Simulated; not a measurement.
Run report: GaSb, geometry relaxation (part 1 of 2)

GaSb (slab, 8 atoms in the cell), computed with DFT PBEsol, scalar-relativistic, plane waves, PAW, no spin polarisation.

The structure derives from an entry of the Crystallography Open Database. The input holds or restrains some coordinates. It belongs to a series of runs on one base structure; here: clean slab, lower half held. Figures and captions count atoms from 1; the log counts them from 0 in places.

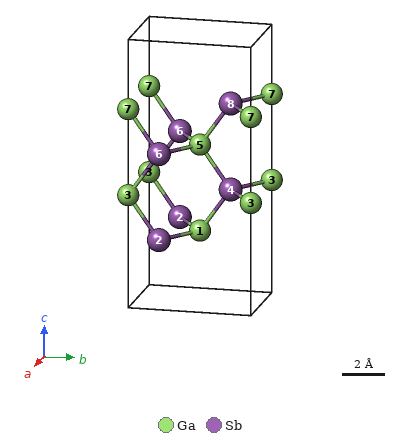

Fig. 1: The structure as given in the input (ball-and-stick view of the cell of the calculation, with the vacuum cut short, seen slightly off an axis; atoms are numbered from 1 in the order of the input). An atom can appear more than once, as a periodic image. Near neighbours in the periodic cell (some may lie outside the picture): Ga has 3 Sb at 2.65 Å; Sb has 3 Ga at 2.65 Å; Ga has 4 Sb at 2.65 Å; Sb has 4 Ga at 2.65 Å.

**Input**
```yaml
crystal:
  lattice:
    - [4.3212908977, 0.0, 0.0]
    - [0.0, 6.1112281945, 0.0]
    - [0.0, 0.0, 23.4819363465]
  atoms:
    - { symbol: Ga, position: [0.5, 0.5, 0.3619803697] }
    - { symbol: Sb, position: [0.0, 0.25, 0.3619803697] }
    - { symbol: Ga, position: [0.0, 0.0, 0.4539934566] }
    - { symbol: Sb, position: [0.5, 0.75, 0.4539934566] }
    - { symbol: Ga, position: [0.5, 0.5, 0.5460065434] }
    - { symbol: Sb, position: [0.0, 0.25, 0.5460065434] }
    - { symbol: Ga, position: [0.0, 0.0, 0.6380196303] }
    - { symbol: Sb, position: [0.5, 0.75, 0.6380196303] }
basis:
  ecutwfc: 420
kpoints:
  mp_grid: { grid: [7, 5, 1] }
hamiltonian:
  xc: pbesol
scf:
  occupations: { method: gaussian, width: 0.1 }
output:
  forces: true
  eigenvalues: true
  write_density: true
  write_potential: true
  elf: true
  volumetric_format: npy
relax:
  adjacent_minimum: "off"
  f_tol: 0.03
  max_steps: 70
  constraints: [{ sites: [0, 1, 2, 3] }]
efield:
  axis: 3
  dipole_correction: true
  ramp_width: 0.04
```

Run on 2 threads of Intel Xeon (Granite Rapids), 32 GiB of memory available, shared host.

Launch command:
```bash
dft run input.yaml --threads 2 --pin off --max-ram 5120MiB --backend cpu --events-out ev --progress --plain --runs-dir out
```

**What the program printed**
```
Engine: dft, x86_64-unknown-linux-gnu
Pseudopotentials: kind: paw
Pseudopotential: Ga, paw, valence charge 13, recommended cutoff 420 eV (normal), Ga.paw
Pseudopotential: Sb, paw, valence charge 15, recommended cutoff 420 eV (normal), Sb.paw
Functional definition: PBEsol
  exchange = pbesol_x
  correlation = pbesol_c
Crystal: 8 atoms, lattice volume = 620.120 Å³
Basis set: ecut = 420 eV, 12145 PW (Γ), exchange–correlation on 60×90×320 points (8 copies of the dense FFT grid, shifted against one another)
Bands: 68, of which v1, the nominal top of the filled ones, is band 56 counted from 1 (55 counted from 0)
Symmetry: 2 space group operations
k-points: 12 of 35 (time reversal used)
Non-local potential: Ga, projectors of the file, l = 0: 2, l = 1: 2, l = 2: 3, l = 3: 1
Non-local potential: Sb, projectors of the file, l = 0: 2, l = 1: 2, l = 2: 2, l = 3: 2
PAW form: soft (Blöchl's): semilocal exchange-correlation on the pseudo side does not see the compensation charge
PAW frozen core: Ga, regenerated for the run's functional, and the local potential with it (the file was generated under x = pbe(κ = 0.804, μ = 0.2195149727645171), c = pbe(β = 0.06672455060314922))
PAW frozen core: Sb, regenerated for the run's functional, and the local potential with it (the file was generated under x = pbe(κ = 0.804, μ = 0.2195149727645171), c = pbe(β = 0.06672455060314922))
PAW one-centre angular grid: Ga, 590 points (default); XC on 64 Gauss nodes
PAW one-centre angular grid: Sb, 590 points (default); XC on 64 Gauss nodes
Initial density: superposition of atomic densities (neutral atoms: chi_scale 0, normalization atom), corrected by the library's trained network
Initial wavefunctions: pseudopotential atomic-orbital guess
Functional: x = pbesol(κ = 0.804, μ = 0.12345679012345678), c = pbesol(β = 0.046)
SCF iter   1: F=—  HF=-40603.192053 eV  |F-HF|=—  |Δ(HF+E_count)|=         —  Δρ=1.90e-3  dr2=4.18e-2  ethr=1.77e-3  p=0.000 e·Å  D=1.55e-14 V/Å  ΔV_dip=-0.00 eV  dr2_dipole=4.01e-9  V_vac-E_F(+/−)=4.59/4.59 eV  ⟨swp⟩=7.0  Hψ=3282  notcnv=0  defer=3
efield: sawtooth ramp at fractional position 0.9800 (placed from the atoms, in the widest stretch of the axis that holds none; the zero of the levels goes with the place), width 0.0400; the density the first Hamiltonian is built on has a dipole p = 0.000 e·Å; the dipole correction subtracts the counter field D = 1.55e-14 V/Å, which shifts the + side's vacuum level by -0.00 eV against the − side's; the planar-averaged density in the ramp window peaks in size at 2.9e-7 e/Å³
preconditioner: auto → LDOS  [insulator: Δε(μ)=0.220 eV  Ē_g=13.335 eV  σ=0.100 eV  W_gap=0.87  n_scr=90 (ndim 8)  ℏωp=12.7 eV  f_vac=0.587  D(μ)=0.33/eV (n_scr^D=2)  ε∞_Penn≈1.9  β→1.0]
SCF iter   2: F=—  HF=-40603.184938 eV  |F-HF|=—  |Δ(HF+E_count)|=   7.11e-3  Δρ=8.61e-4  dr2=1.28e-2  ethr=3.74e-5  p=-0.000 e·Å  D=-1.86e-5 V/Å  ΔV_dip=0.00 eV  dr2_dipole=2.08e-8  V_vac-E_F(+/−)=4.45/4.45 eV  ⟨swp⟩=2.0  Hψ=1464  notcnv=0  defer=59
SCF iter   3: F=—  HF=-40603.182532 eV  |F-HF|=—  |Δ(HF+E_count)|=   2.41e-3  Δρ=3.71e-4  dr2=1.89e-3  ethr=1.15e-5  p=-0.000 e·Å  D=-1.55e-6 V/Å  ΔV_dip=0.00 eV  dr2_dipole=6.10e-9  V_vac-E_F(+/−)=4.45/4.45 eV  ⟨swp⟩=2.0  Hψ=1429  notcnv=0  defer=59
SCF iter   4: F=—  HF=-40603.182174 eV  |F-HF|=—  |Δ(HF+E_count)|=   3.57e-4  Δρ=1.05e-4  dr2=1.28e-4  ethr=1.69e-6  p=-0.000 e·Å  D=-2.19e-6 V/Å  ΔV_dip=0.00 eV  dr2_dipole=3.31e-9  V_vac-E_F(+/−)=4.44/4.44 eV  ⟨swp⟩=2.0  Hψ=1431  notcnv=0  defer=59
iter 5 did not close the SCF: its close was put off for the readings that it lacked (scf_convergence_deferred on its scf_iter line)
SCF iter   5: F=-40603.182170 eV  HF=-40603.182167 eV  |F-HF|=3.79e-6  |Δ(HF+E_count)|=   7.60e-6  Δρ=2.66e-5  dr2=8.92e-6  ethr=1.14e-7  p=-0.000 e·Å  D=-5.85e-7 V/Å  ΔV_dip=0.00 eV  dr2_dipole=1.50e-11  V_vac-E_F(+/−)=4.44/4.44 eV  ⟨swp⟩=2.0  Hψ=1429  notcnv=0  defer=59
SCF iter   6: F=-40603.182173 eV  HF=-40603.182174 eV  |F-HF|=3.41e-7  |Δ(HF+E_count)|=   7.16e-6  Δρ=1.71e-5  dr2=1.77e-6  ethr=7.97e-9  p=-0.000 e·Å  D=-3.45e-7 V/Å  ΔV_dip=0.00 eV  dr2_dipole=2.94e-11  V_vac-E_F(+/−)=4.44/4.44 eV  ⟨swp⟩=19.2  Hψ=7862  notcnv=0
SCF 1 converged in 6 iterations: F = -40603.182173 eV  dr2 = 1.77e-6
  greatest PAW one-centre occupation: 0.996 electrons in one spin orbital (limit 2), on the Sb atom at site 7 (counted from 0), in its partial waves of l = 2
relax step   1: F+E_penalty+E_count = -40603.18217338 eV  Δ(F+E_penalty+E_count) = +0.000e0 eV  max|allowed force component| = 8.855e-1 eV/Å  Δτ_max = 0.0000 Å  (6 SCF iters, dr2 threshold 2.25e-5 eV, accepted)
Initial density: handed on by an earlier stage of this run
Initial wavefunctions: those handed on with the density
iter 1 solved again at ethr=3.10e-5 eV; its pass at ethr=3.10e-3 eV (dr2=3.47e-2 eV) is discarded
SCF iter   1: F=—  HF=-40603.479940 eV  |F-HF|=—  |Δ(HF+E_count)|=         —  Δρ=2.98e-3  dr2=3.41e-2  ethr=3.10e-5  p=0.000 e·Å  D=1.63e-7 V/Å  ΔV_dip=-0.00 eV  dr2_dipole=6.38e-4  V_vac-E_F(+/−)=4.40/4.40 eV  ⟨swp⟩=1.8  Hψ=2850  notcnv=0  defer=57
efield: sawtooth ramp at fractional position 0.9800 (handed on by an earlier solve), width 0.0400; the density the first Hamiltonian is built on has a dipole p = 0.000 e·Å; the dipole correction subtracts the counter field D = 1.63e-7 V/Å, which shifts the + side's vacuum level by -0.00 eV against the − side's; the planar-averaged density in the ramp window peaks in size at 2.7e-6 e/Å³
preconditioner: auto → Resta (q_TF=auto, 2.051 Å⁻¹)  ε∞=1.9  [insulator: Δε(μ)=0.322 eV  Ē_g=13.368 eV  σ=0.100 eV  W_gap=0.98  n_scr=90 (ndim 8)  ℏωp=12.7 eV  f_vac=0.587  D(μ)=0.07/eV (n_scr^D=0)  ε∞_Penn≈1.9  vacuum switching on, ρ_ref=1.3e-2 e/Å³]
SCF iter   2: F=—  HF=-40603.476608 eV  |F-HF|=—  |Δ(HF+E_count)|=   3.33e-3  Δρ=1.51e-3  dr2=3.83e-2  ethr=3.04e-5  p=0.018 e·Å  D=5.30e-3 V/Å  ΔV_dip=-0.12 eV  dr2_dipole=1.72e-2  V_vac-E_F(+/−)=4.35/4.47 eV  ⟨swp⟩=2.0  Hψ=887  notcnv=0  defer=57
SCF iter   3: F=—  HF=-40603.499704 eV  |F-HF|=—  |Δ(HF+E_count)|=   2.31e-2  Δρ=1.51e-3  dr2=3.57e-1  ethr=3.04e-5  p=-0.056 e·Å  D=-1.63e-2 V/Å  ΔV_dip=0.38 eV  dr2_dipole=1.84e-1  V_vac-E_F(+/−)=4.66/4.28 eV  ⟨swp⟩=2.0  Hψ=952  notcnv=0  defer=59  recentre
SCF iter   4: F=—  HF=-40603.474176 eV  |F-HF|=—  |Δ(HF+E_count)|=   2.55e-2  Δρ=1.30e-3  dr2=5.31e-3  ethr=3.04e-5  p=0.003 e·Å  D=7.61e-4 V/Å  ΔV_dip=-0.02 eV  dr2_dipole=2.96e-4  V_vac-E_F(+/−)=4.42/4.44 eV  ⟨swp⟩=1.8  Hψ=963  notcnv=0  defer=59
SCF iter   5: F=—  HF=-40603.473958 eV  |F-HF|=—  |Δ(HF+E_count)|=   2.17e-4  Δρ=7.21e-4  dr2=1.59e-3  ethr=4.74e-6  p=-0.001 e·Å  D=-3.96e-4 V/Å  ΔV_dip=0.01 eV  dr2_dipole=7.49e-6  V_vac-E_F(+/−)=4.44/4.43 eV  ⟨swp⟩=1.3  Hψ=830  notcnv=0  defer=57
SCF iter   6: F=—  HF=-40603.474065 eV  |F-HF|=—  |Δ(HF+E_count)|=   1.07e-4  Δρ=7.31e-5  dr2=4.02e-5  ethr=1.42e-6  p=-0.003 e·Å  D=-8.24e-4 V/Å  ΔV_dip=0.02 eV  dr2_dipole=3.72e-6  V_vac-E_F(+/−)=4.46/4.44 eV  ⟨swp⟩=2.0  Hψ=1164  notcnv=0  defer=57
SCF iter   7: F=-40603.474064 eV  HF=-40603.474070 eV  |F-HF|=6.45e-6  |Δ(HF+E_count)|=   5.10e-6  Δρ=3.18e-5  dr2=1.12e-5  ethr=3.58e-8  p=-0.002 e·Å  D=-6.43e-4 V/Å  ΔV_dip=0.02 eV  dr2_dipole=2.27e-6  V_vac-E_F(+/−)=4.46/4.44 eV  ⟨swp⟩=21.5  Hψ=8935  notcnv=0
SCF 2 converged in 7 iterations: F = -40603.474064 eV  dr2 = 1.12e-5
  greatest PAW one-centre occupation: 0.996 electrons in one spin orbital (limit 2), on the Sb atom at site 1 (counted from 0), in its partial waves of l = 2
relax step   2: F+E_penalty+E_count = -40603.47406396 eV  Δ(F+E_penalty+E_count) = -2.919e-1 eV  max|allowed force component| = 5.091e-1 eV/Å  Δτ_max = 0.1948 Å  (7 SCF iters, dr2 threshold 4.90e-5 eV, accepted)
SCF iter   1: F=—  HF=-40603.609812 eV  |F-HF|=—  |Δ(HF+E_count)|=         —  Δρ=2.82e-3  dr2=3.71e-2  ethr=2.26e-4  p=-0.002 e·Å  D=-6.44e-4 V/Å  ΔV_dip=0.02 eV  dr2_dipole=6.38e-3  V_vac-E_F(+/−)=4.46/4.44 eV  ⟨swp⟩=4.5  Hψ=2135  notcnv=0  defer=51
efield: sawtooth ramp at fractional position 0.9800 (handed on by an earlier solve), width 0.0400; the density the first Hamiltonian is built on has a dipole p = -0.002 e·Å; the dipole correction subtracts the counter field D = -6.44e-4 V/Å, which shifts the + side's vacuum level by +0.02 eV against the − side's; the planar-averaged density in the ramp window peaks in size at 1.8e-6 e/Å³
preconditioner: auto → Resta (q_TF=auto, 2.051 Å⁻¹)  ε∞=1.9  [insulator: Δε(μ)=0.260 eV  Ē_g=13.374 eV  σ=0.100 eV  W_gap=0.93  n_scr=90 (ndim 8)  ℏωp=12.7 eV  f_vac=0.589  D(μ)=0.20/eV (n_scr^D=0)  ε∞_Penn≈1.9  vacuum switching on, ρ_ref=1.3e-2 e/Å³]
SCF iter   2: F=—  HF=-40603.622105 eV  |F-HF|=—  |Δ(HF+E_count)|=   1.23e-2  Δρ=1.72e-3  dr2=1.91e-1  ethr=3.31e-5  p=0.057 e·Å  D=1.65e-2 V/Å  ΔV_dip=-0.39 eV  dr2_dipole=9.65e-2  V_vac-E_F(+/−)=4.20/4.59 eV  ⟨swp⟩=2.0  Hψ=1384  notcnv=0  defer=53  recentre
SCF iter   3: F=—  HF=-40603.608906 eV  |F-HF|=—  |Δ(HF+E_count)|=   1.32e-2  Δρ=1.97e-3  dr2=3.76e-2  ethr=3.31e-5  p=-0.009 e·Å  D=-2.76e-3 V/Å  ΔV_dip=0.06 eV  dr2_dipole=1.42e-2  V_vac-E_F(+/−)=4.49/4.43 eV  ⟨swp⟩=2.0  Hψ=947  notcnv=0  defer=53
SCF iter   4: F=—  HF=-40603.606015 eV  |F-HF|=—  |Δ(HF+E_count)|=   2.89e-3  Δρ=1.35e-3  dr2=5.15e-3  ethr=3.31e-5  p=0.008 e·Å  D=2.42e-3 V/Å  ΔV_dip=-0.06 eV  dr2_dipole=7.14e-6  V_vac-E_F(+/−)=4.42/4.48 eV  ⟨swp⟩=1.5  Hψ=832  notcnv=0  defer=50
SCF iter   5: F=—  HF=-40603.606073 eV  |F-HF|=—  |Δ(HF+E_count)|=   5.78e-5  Δρ=3.09e-4  dr2=3.83e-4  ethr=4.60e-6  p=0.008 e·Å  D=2.27e-3 V/Å  ΔV_dip=-0.05 eV  dr2_dipole=8.86e-7  V_vac-E_F(+/−)=4.43/4.48 eV  ⟨swp⟩=2.1  Hψ=1212  notcnv=0  defer=50
SCF iter   6: F=—  HF=-40603.606207 eV  |F-HF|=—  |Δ(HF+E_count)|=   1.34e-4  Δρ=5.73e-5  dr2=4.83e-5  ethr=3.42e-7  p=0.008 e·Å  D=2.23e-3 V/Å  ΔV_dip=-0.05 eV  dr2_dipole=1.07e-5  V_vac-E_F(+/−)=4.44/4.49 eV  ⟨swp⟩=2.0  Hψ=923  notcnv=0  defer=50
SCF iter   7: F=-40603.606213 eV  HF=-40603.606211 eV  |F-HF|=1.68e-6  |Δ(HF+E_count)|=   4.25e-6  Δρ=3.35e-5  dr2=5.08e-6  ethr=1.45e-8  p=0.007 e·Å  D=2.12e-3 V/Å  ΔV_dip=-0.05 eV  dr2_dipole=7.85e-8  V_vac-E_F(+/−)=4.44/4.49 eV  ⟨swp⟩=21.0  Hψ=8656  notcnv=0
SCF 3 converged in 7 iterations: F = -40603.606213 eV  dr2 = 5.08e-6
relax step   3: F+E_penalty+E_count = -40603.60621280 eV  Δ(F+E_penalty+E_count) = -1.321e-1 eV  max|allowed force component| = 2.404e-1 eV/Å  Δτ_max = 0.1950 Å  (7 SCF iters, dr2 threshold 1.62e-5 eV, accepted)
SCF iter   1: F=—  HF=-40603.641747 eV  |F-HF|=—  |Δ(HF+E_count)|=         —  Δρ=2.55e-3  dr2=4.52e-2  ethr=2.18e-4  p=0.007 e·Å  D=2.12e-3 V/Å  ΔV_dip=-0.05 eV  dr2_dipole=1.18e-2  V_vac-E_F(+/−)=4.45/4.50 eV  ⟨swp⟩=3.9  Hψ=1893  notcnv=0  defer=60
efield: sawtooth ramp at fractional position 0.9800 (handed on by an earlier solve), width 0.0400; the density the first Hamiltonian is built on has a dipole p = 0.007 e·Å; the dipole correction subtracts the counter field D = 2.12e-3 V/Å, which shifts the + side's vacuum level by -0.05 eV against the − side's; the planar-averaged density in the ramp window peaks in size at 2.5e-6 e/Å³
preconditioner: auto → LDOS  [insulator: Δε(μ)=0.227 eV  Ē_g=13.377 eV  σ=0.100 eV  W_gap=0.88  n_scr=90 (ndim 8)  ℏωp=12.7 eV  f_vac=0.590  D(μ)=0.27/eV (n_scr^D=2)  ε∞_Penn≈1.9  β→1.0]
SCF iter   2: F=—  HF=-40603.646785 eV  |F-HF|=—  |Δ(HF+E_count)|=   5.04e-3  Δρ=1.13e-3  dr2=6.26e-2  ethr=4.04e-5  p=0.043 e·Å  D=1.25e-2 V/Å  ΔV_dip=-0.29 eV  dr2_dipole=2.25e-2  V_vac-E_F(+/−)=4.25/4.55 eV  ⟨swp⟩=2.1  Hψ=1573  notcnv=0  defer=59
SCF iter   3: F=—  HF=-40603.638424 eV  |F-HF|=—  |Δ(HF+E_count)|=   8.36e-3  Δρ=3.61e-4  dr2=5.03e-3  ethr=4.04e-5  p=0.012 e·Å  D=3.49e-3 V/Å  ΔV_dip=-0.08 eV  dr2_dipole=8.88e-4  V_vac-E_F(+/−)=4.45/4.53 eV  ⟨swp⟩=2.0  Hψ=1362  notcnv=0  defer=59
SCF iter   4: F=—  HF=-40603.637697 eV  |F-HF|=—  |Δ(HF+E_count)|=   7.27e-4  Δρ=1.17e-4  dr2=2.99e-4  ethr=4.49e-6  p=0.020 e·Å  D=5.81e-3 V/Å  ΔV_dip=-0.14 eV  dr2_dipole=1.27e-5  V_vac-E_F(+/−)=4.39/4.52 eV  ⟨swp⟩=2.0  Hψ=1367  notcnv=0  defer=59
SCF iter   5: F=-40603.637650 eV  HF=-40603.637654 eV  |F-HF|=4.51e-6  |Δ(HF+E_count)|=   4.25e-5  Δρ=2.93e-5  dr2=9.08e-6  ethr=1.15e-8  p=0.019 e·Å  D=5.45e-3 V/Å  ΔV_dip=-0.13 eV  dr2_dipole=7.97e-7  V_vac-E_F(+/−)=4.40/4.53 eV  ⟨swp⟩=20.2  Hψ=8800  notcnv=0
SCF 4 converged in 5 iterations: F = -40603.637650 eV  dr2 = 9.08e-6
relax step   4: F+E_penalty+E_count = -40603.63764952 eV  Δ(F+E_penalty+E_count) = -3.144e-2 eV  max|allowed force component| = 5.604e-2 eV/Å  Δτ_max = 0.1559 Å  (5 SCF iters, dr2 threshold 1.29e-5 eV, accepted)
SCF iter   1: F=—  HF=-40603.639550 eV  |F-HF|=—  |Δ(HF+E_count)|=         —  Δρ=6.87e-4  dr2=1.95e-3  ethr=3.13e-5  p=0.019 e·Å  D=5.45e-3 V/Å  ΔV_dip=-0.13 eV  dr2_dipole=2.42e-4  V_vac-E_F(+/−)=4.40/4.53 eV  ⟨swp⟩=2.7  Hψ=1585  notcnv=0  defer=60
efield: sawtooth ramp at fractional position 0.9800 (handed on by an earlier solve), width 0.0400; the density the first Hamiltonian is built on has a dipole p = 0.019 e·Å; the dipole correction subtracts the counter field D = 5.45e-3 V/Å, which shifts the + side's vacuum level by -0.13 eV against the − side's; the planar-averaged density in the ramp window peaks in size at 3.2e-6 e/Å³
preconditioner: auto → LDOS  [insulator: Δε(μ)=0.221 eV  Ē_g=13.381 eV  σ=0.100 eV  W_gap=0.88  n_scr=90 (ndim 8)  ℏωp=12.7 eV  f_vac=0.591  D(μ)=0.28/eV (n_scr^D=2)  ε∞_Penn≈1.9  β→1.0]
SCF iter   2: F=—  HF=-40603.639963 eV  |F-HF|=—  |Δ(HF+E_count)|=   4.13e-4  Δρ=2.83e-4  dr2=3.42e-3  ethr=1.74e-6  p=0.027 e·Å  D=7.93e-3 V/Å  ΔV_dip=-0.19 eV  dr2_dipole=7.51e-4  V_vac-E_F(+/−)=4.35/4.54 eV  ⟨swp⟩=2.0  Hψ=1500  notcnv=0  defer=60
SCF iter   3: F=—  HF=-40603.639521 eV  |F-HF|=—  |Δ(HF+E_count)|=   4.42e-4  Δρ=1.33e-4  dr2=8.66e-4  ethr=1.74e-6  p=0.018 e·Å  D=5.18e-3 V/Å  ΔV_dip=-0.12 eV  dr2_dipole=1.61e-4  V_vac-E_F(+/−)=4.42/4.54 eV  ⟨swp⟩=2.0  Hψ=1309  notcnv=0  defer=60
SCF iter   4: F=—  HF=-40603.639386 eV  |F-HF|=—  |Δ(HF+E_count)|=   1.35e-4  Δρ=3.61e-5  dr2=5.32e-5  ethr=7.73e-7  p=0.020 e·Å  D=5.86e-3 V/Å  ΔV_dip=-0.14 eV  dr2_dipole=1.15e-5  V_vac-E_F(+/−)=4.40/4.54 eV  ⟨swp⟩=2.0  Hψ=843  notcnv=0  defer=60
SCF iter   5: F=—  HF=-40603.639323 eV  |F-HF|=—  |Δ(HF+E_count)|=   6.28e-5  Δρ=7.70e-6  dr2=1.48e-6  ethr=4.75e-8  p=0.021 e·Å  D=6.05e-3 V/Å  ΔV_dip=-0.14 eV  dr2_dipole=2.07e-7  V_vac-E_F(+/−)=4.39/4.54 eV  ⟨swp⟩=2.0  Hψ=882  notcnv=0  defer=60
SCF iter   6: F=-40603.639323 eV  HF=-40603.639323 eV  |F-HF|=2.65e-8  |Δ(HF+E_count)|=   1.58e-7  Δρ=2.40e-6  dr2=3.65e-8  ethr=8.93e-11  p=0.021 e·Å  D=6.08e-3 V/Å  ΔV_dip=-0.14 eV  dr2_dipole=1.99e-9  V_vac-E_F(+/−)=4.39/4.54 eV  ⟨swp⟩=17.6  Hψ=7584  notcnv=0
SCF 5 converged in 6 iterations: F = -40603.639323 eV  dr2 = 3.65e-8
relax step   5: F+E_penalty+E_count = -40603.63932268 eV  Δ(F+E_penalty+E_count) = -1.673e-3 eV  max|allowed force component| = 1.663e-2 eV/Å  Δτ_max = 0.0445 Å  (6 SCF iters, accepted)
```

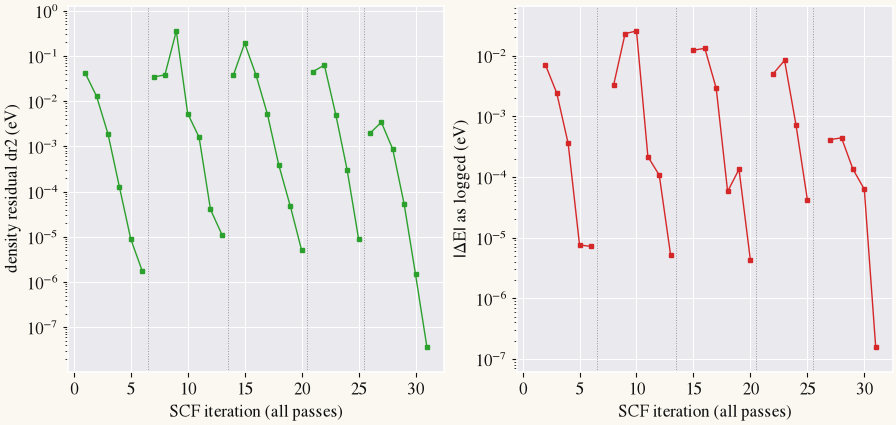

Fig. 2: Convergence of the self-consistent field: density residual dr2 and size of the energy change against the SCF iteration. The dotted lines part the SCF passes of the relaxation: geometry steps, rejected trials and re-solves on a re-selected basis. The 5 passes take 5 to 7 iterations each, 31 in all.

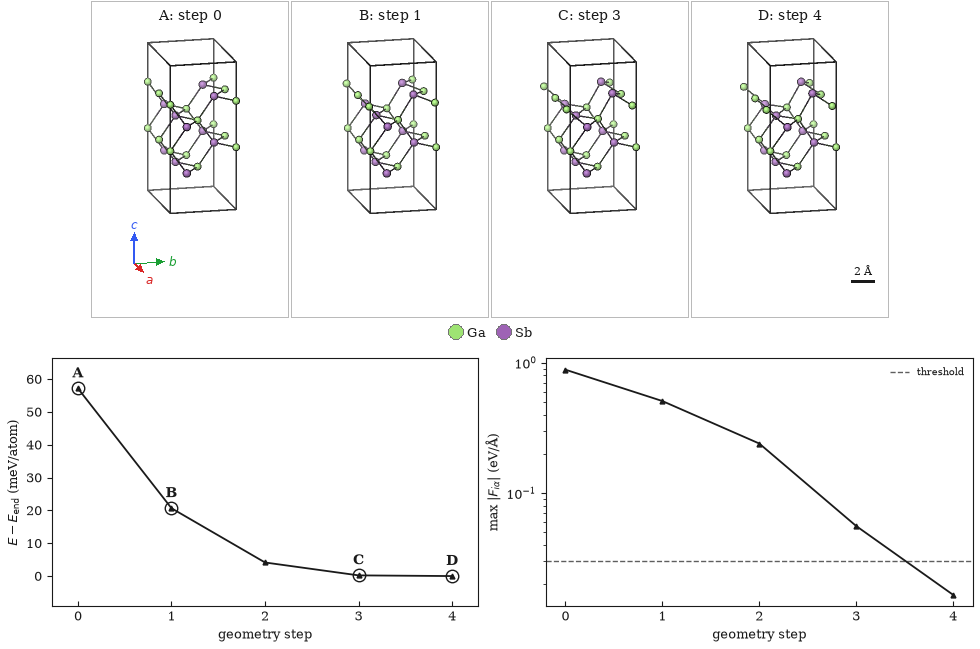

Fig. 3: Frames of the restrained relaxation (ball-and-stick view of the 2 × 1 repeat of the cell, with the vacuum cut short, seen slightly off an axis) above the curves, on which the letters mark them (the first geometry is step 0 here and step 1 in the log).
